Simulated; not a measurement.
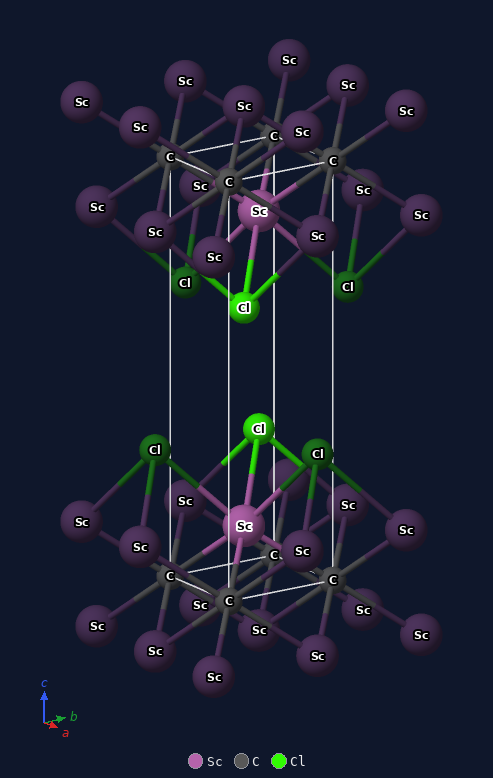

Ball-and-stick model, viewed slightly off an axis. The edges of the conventional unit cell are marked. Every bond is drawn to its end, so some atoms lie outside the box, in fainter colours.

Sc2CCl2, space group P-3m1 (No. 164), a = 3.334 Å, b = 3.334 Å, c = 8.623 Å, α = 90.00°, β = 90.00°, γ = 120.00°. Its origin is a structure listed in the Materials Project. The cell was then strained or its atoms displaced on purpose. A calculation with the program used it as input.

This one geometry was computed with an electronic-structure code (DFT, plane waves, PAW) at three levels of theory: r2SCAN, HSE06 and PBE.

How does the band gap change with the level of theory?

PBE: a gap of 0.63 eV, indirect; r2SCAN: a gap of 0.92 eV, indirect; HSE06: a gap of 1.43 eV, indirect.

Collect the results in a table.

| level | cutoff (eV) | k-mesh of the run's cell | gap (eV) | pressure (GPa) |
| --- | --- | --- | --- | --- |
| r2SCAN | 500 | 12×12×4 | 0.92 | 7.2 |
| HSE06 | 420 | 6×6×2 | 1.43 | 6.8 |
| PBE | 420 | 12×12×4 | 0.63 | 7.9 |

Gaps are taken on the k-mesh or band path of each run.

Wall time of the runs with 5 atoms in the input: PBE single point, 2.3 s; r2SCAN single point, 5.5 s; HSE06 single point, 45 s. They ran on 4 threads of Arm Neoverse V2. Each time covers all that its run computed. The hosts were shared, and the program was a development build.
